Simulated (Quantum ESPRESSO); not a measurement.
System: TaTi (space group Cmmm).

Computed with Quantum ESPRESSO 7.5: plane-wave DFT, no spin polarisation; energies at scaled volumes of the given cell, shape and fractions fixed, counted from the fit's minimum, third-order Birch-Murnaghan fit. All runs: no spin polarisation.

k mesh 10×10×6; occupations Fermi–Dirac; smearing width 0.05 eV; wave cutoff 761.9 eV; density cutoff 6095 eV.

Settings that differ: PBEsol: potentials GBRV-1.5-PBEsol; LDA: potentials GBRV-1.5-LDA.

Describe the result: the energy against volume, with one curve for each functional. The cases: PBEsol; LDA.

The fitted equilibrium volumes, smallest first, are LDA 16.527, PBEsol 17.063 Å³/atom. The fitted bulk moduli, smallest first, are PBEsol 156.6, LDA 164.8 GPa.

PBEsol:
| volume (Å³/atom) | energy (meV/atom) |
| --- | --- |
| 16.52 | 8.89 |
| 16.87 | 1.08 |
| 17.22 | 0.71 |
| 17.57 | 7.14 |
| 17.92 | 19.79 |
| 18.28 | 38.14 |
| 18.63 | 61.70 |

LDA:
| volume (Å³/atom) | energy (meV/atom) |
| --- | --- |
| 16.52 | 0 |
| 16.87 | 4 |
| 17.22 | 14 |
| 17.57 | 31 |
| 17.92 | 54 |
| 18.28 | 82 |
| 18.63 | 115 |

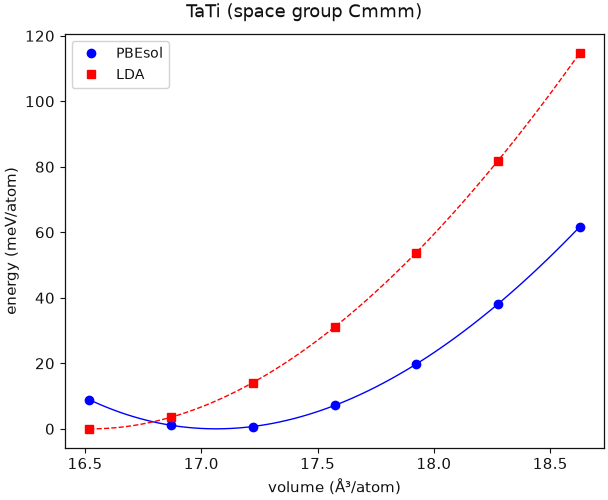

Caveats: the fit and the printed pressures may not fully agree, or the minimum may lie near the end of the range (LDA); the atomic fractions, and in a volume scan the shape, are frozen while scaling, which makes layered, chain and framework solids too stiff.

Wall time of the runs with 2 atoms in the input: PBEsol single point (7 runs), 17 to 27 s each; LDA single point (7 runs), 19 to 46 s each; PBEsol equation of state, 2.5 min; LDA equation of state, 2.7 min. They ran on 2 MPI ranks of AMD EPYC 9R45 (Zen 5). Launch command: `OMP_NUM_THREADS=1 mpirun -n 2 pw.x -nk 2 -in pw.in > pw.out`. Each time covers all that its run computed. The hosts were shared with other jobs.
